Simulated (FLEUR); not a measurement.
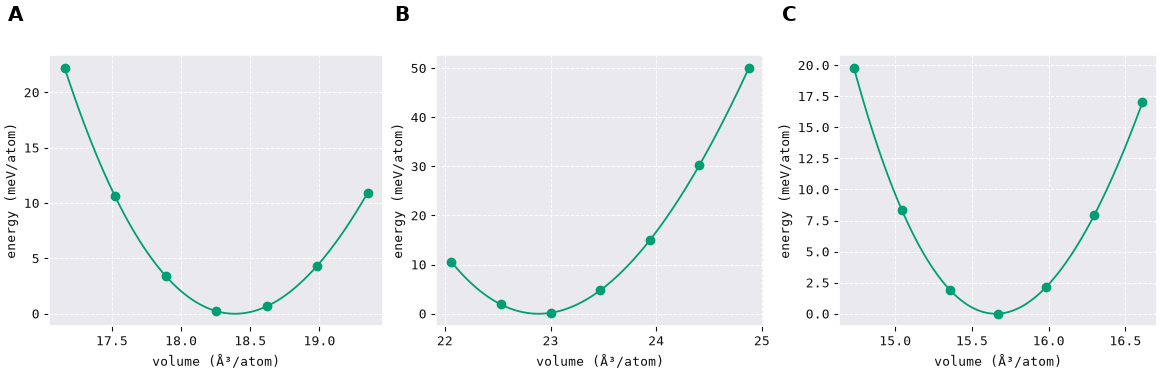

Each panel shows the energy against volume for one of these solids: Al₂Cu, I4/mmm (No. 139); Ge, Cmcm (No. 63); TaSe₂, P-3m1 (No. 164).

How it was computed, with FLEUR MaX-R8.1 (later development tree): all-electron LAPW DFT, no spin polarisation; energies at scaled volumes of the given cell, shape and fractions fixed, counted from the fit's minimum, third-order Birch-Murnaghan fit. Level: PBEsol.

Question: Match the panels to the solids.

Answer: A is Ge (energy from 0.24 meV/atom to 22.22 meV/atom, V0 18.39 Å³/atom, B0 76.6 GPa); B is TaSe₂ (energy from 0.20 meV/atom to 50.06 meV/atom, V0 22.89 Å³/atom, B0 107 GPa); C is Al₂Cu (energy from 0.00 meV/atom to 19.78 meV/atom, V0 15.65 Å³/atom, B0 104 GPa).

For Al₂Cu, limits of the calculation: the atomic fractions, and in a volume scan the shape, are frozen while scaling, which makes layered, chain and framework solids too stiff.

For Ge, limits of the calculation: the atomic fractions, and in a volume scan the shape, are frozen while scaling, which makes layered, chain and framework solids too stiff.

For TaSe₂, limits of the calculation: the atomic fractions, and in a volume scan the shape, are frozen while scaling, which makes layered, chain and framework solids too stiff.
